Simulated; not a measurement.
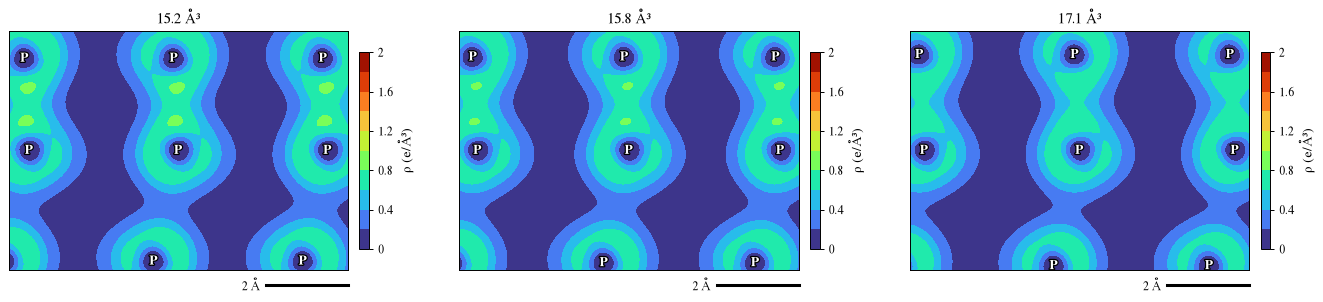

P. The valence pseudo-density of cells scaled evenly to different volumes (given per atom above each panel), on the (101̄) plane of each (indices in the axes of the cell below), at one length scale and on one colour scale.

A structure from a database of computed crystals, not necessarily the ambient phase.

Method: Kohn-Sham DFT of a periodic cell, LDA, JTH PAW LDA.

Core electrons are frozen (PAW), and the valence fields are smoothed inside the atomic spheres.

The largest cell:

```xyz
2
Lattice="1.7596 1.0159 3.1911 -1.7596 1.0159 3.1911 0.0000 -2.0318 3.1911" Properties=species:S:1:pos:R:3 pbc="T T T"
P     0.0000    0.0000    7.3993
P     0.0000    0.0000    2.1739
```

| volume (Å³/atom) | P–P contact in the plane (Å) | ρ at its midpoint (e/Å³) | pressure (GPa) | 
| --- | --- | --- | --- |
| 15.18 | 2.246 | 0.727 | 2.8 | 
| 15.50 | 2.262 | ? | ? | 
| 15.82 | 2.278 | 0.691 | −1.3 | 
| 17.11 | 2.338 | 0.625 | −7.6 | 

> Estimate the missing row, and compare with the calculation.

Over the known rows ln ρ falls by 1.65 per Å of P–P distance (a least-squares line), which gives 0.709 e/Å³ at 2.262 Å; the calculation gives 0.708 e/Å³. For the pressure, a straight line in volume between the neighbouring rows gives 0.8 GPa; the calculation gives 0.6.

Run times: 4 timed runs behind this (LDA single point; inputs of 2 atoms) needed 5.8 to 8.6 s of wall time each, on one thread of Intel Xeon Platinum 8259CL (Skylake/Cascade Lake). Launch command: `dft run input.yaml --threads 1 --pin off --max-ram 2560MiB --backend cpu --events-out ev --progress --plain --runs-dir out`. The hosts were shared with other jobs. The program was a development build.
